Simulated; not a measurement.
Nudged elastic band of Bi (part 4 of 4)

The same run, continued: Bi (defect cell, 15 atoms in the cell); DFT with PBE, PAW plane waves, no spin polarisation; cutoff 420 eV, 2×2×2 k-mesh, Fermi–Dirac smearing of 0.05 eV. The structure derives from an entry of the Crystallography Open Database.

Geometry of the input (Å; fractional positions):
```
4.5964  7.9611  -0.0000
-4.5964  7.9611  -0.0000
0.0000  -5.3074  7.9956
Bi 0.1160  0.1146  0.3513
Bi 0.3835  0.3822  0.1495
Bi 0.1178  0.1114  0.8501
Bi 0.3862  0.3837  0.6503
Bi 0.1139  0.6215  0.3508
Bi 0.3777  0.8836  0.1460
Bi 0.1171  0.6156  0.8498
Bi 0.3827  0.8795  0.6472
Bi 0.6239  0.1083  0.3480
Bi 0.8806  0.3829  0.1446
Bi 0.6175  0.1193  0.8551
Bi 0.8872  0.3847  0.6512
Bi 0.6171  0.6182  0.3489
Bi 0.8807  0.8828  0.1518
Bi 0.8808  0.8785  0.6459
```

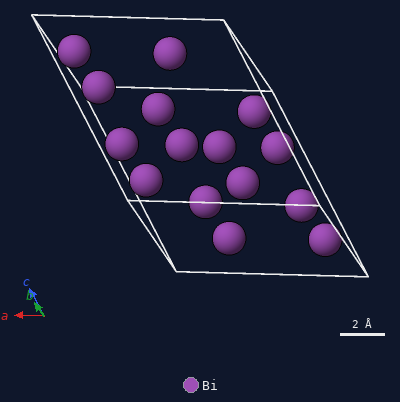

**Figure 1.** The structure as given in the input (spheres-only view of the reduced cell, seen at an oblique angle).

Key numbers

- outcome: converged
- highest image above the start: 0.108 eV
- highest image above the end: 0.106 eV
- electrons treated: 225
- hardware: 4 threads of Arm Neoverse V1, 24 GiB of memory available, shared host
- wall time: 27 min (CPU time 81 min)
- peak memory: 3.9 GiB

Remarks

Spin–orbit coupling is left out, which matters for Bi. Whether the highest image is a saddle point, and of what order, was not checked.
